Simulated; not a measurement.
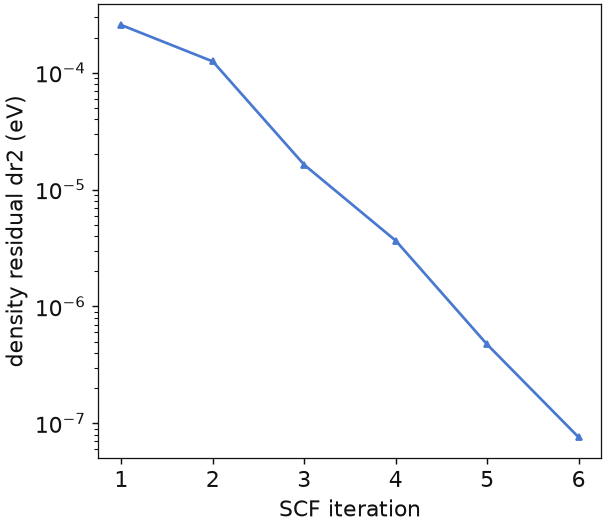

The plot shows the SCF iterations of a calculation: density residual dr2. The starting density is a sum of atomic densities corrected by a trained network, so the first residual is already small.

ZnS (4 atoms in the cell), run with an electronic-structure code.

```
crystal:
  lattice:
    - [3.8440669361, 0.0, 0.0]
    - [-1.922033468, 3.3290596205, 0.0]
    - [0.0, 0.0, 6.3046430652]
  atoms:
    - { symbol: Zn, position: [0.3333333333, 0.6666666667, 0.0002666738] }
    - { symbol: Zn, position: [0.6666666667, 0.3333333333, 0.5002666738] }
    - { symbol: S, position: [0.3333333333, 0.6666666667, 0.3747333262] }
    - { symbol: S, position: [0.6666666667, 0.3333333333, 0.8747333262] }
basis:
  ecutwfc: 420
  ecutrho_ratio: 2
kpoints:
  mp_grid: { grid: [12, 12, 6] }
hamiltonian:
  xc: pbe
scf:
  occupations: { method: gaussian, width: 0.02 }
  max_iter: 100
output:
  forces: true
  eigenvalues: true
  stress: true
```

Command:
```bash
dft run input.yaml --threads 4 --pin off --max-ram 10240MiB --backend cpu --events-out ev --progress --plain --runs-dir out
```

How did this run end?

Answer. The run converged; it took 6 iterations. The residual falls at every step.

Is anything amiss with this input?

Answer. The input holds an odd setting (a density cutoff under four times that of the waves). The SCF closed; whether the result suffers isn't judged here.
